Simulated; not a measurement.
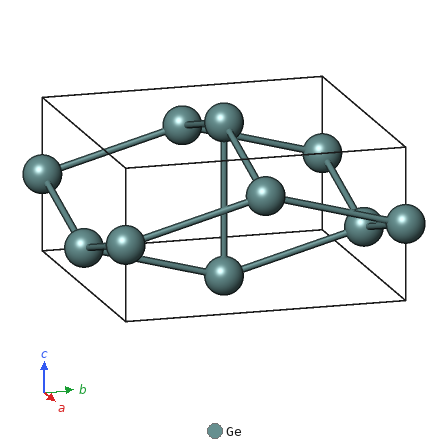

System: Ge, space group I4_1/amd (No. 141). The picture shows the conventional cell.

Structure:
```
CELL_PARAMETERS angstrom
-2.57449 2.57449 1.39741
2.57449 -2.57449 1.39741
2.57449 2.57449 -1.39741
ATOMIC_POSITIONS crystal
Ge 0.50000 0.50000 0.00000
Ge 0.25000 0.75000 0.50000
```

Calculation: all-electron LAPW DFT, no spin polarisation; energies at scaled volumes of the given cell, shape and fractions fixed, counted from the fit's minimum, third-order Birch-Murnaghan fit. Level: LDA.

```json
{"setting": "k mesh", "value": "11×11×11"}
{"setting": "occupations", "value": "Fermi–Dirac"}
{"setting": "smearing width", "value": "0.05 eV"}
{"setting": "potentials", "value": "all electron LAPW, scalar relativistic"}
{"setting": "program settings", "value": "basis error eV/atom 0.001"}
```

What does the calculation give for the energy and pressure against volume? The volume takes the values 17.41, 17.78, 18.15, 18.52, 18.89, 19.27, 19.64 Å³/atom.

A third-order Birch–Murnaghan fit gives V0 = 17.95 Å³/atom, B0 = 82.4 GPa and B′ = 4.3. The energy is 4.33 meV/atom at volume 17.41 Å³/atom and 34.83 meV/atom at 19.64 Å³/atom; the lowest computed point is at volume 17.78 Å³/atom (0.40 meV/atom). The pressure falls from 2.67 GPa at volume 17.41 Å³/atom to −6.10 GPa at 19.64 Å³/atom, and changes sign near 17.95 Å³/atom.

```tsv
volume (Å³/atom)	energy (meV/atom)	pressure (GPa)
17.41	4.33	2.67
17.78	0.40	0.78
18.15	0.59	-0.91
18.52	4.50	-2.43
18.89	11.73	-3.79
19.27	21.95	-5.01
19.64	34.83	-6.10
```

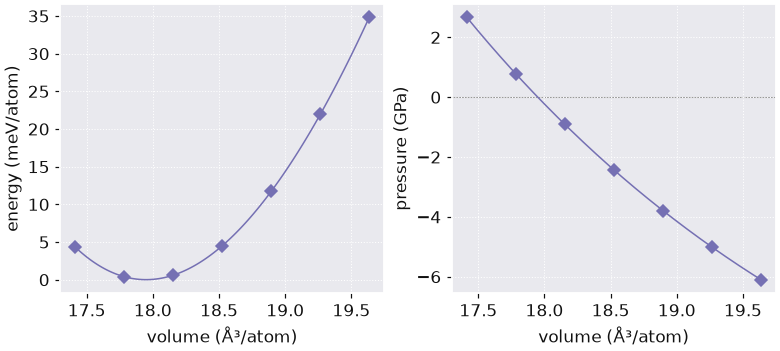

Limits of the calculation: the atomic fractions, and in a volume scan the shape, are frozen while scaling, which makes layered, chain and framework solids too stiff.

Time and hardware: a run of the LDA equation of state behind this (2 atoms in its input) took 5.1 min of wall time on one thread of Intel Xeon at 2.5 GHz (Skylake/Cascade Lake). The host was shared, so the time is rough. The program was a development build.
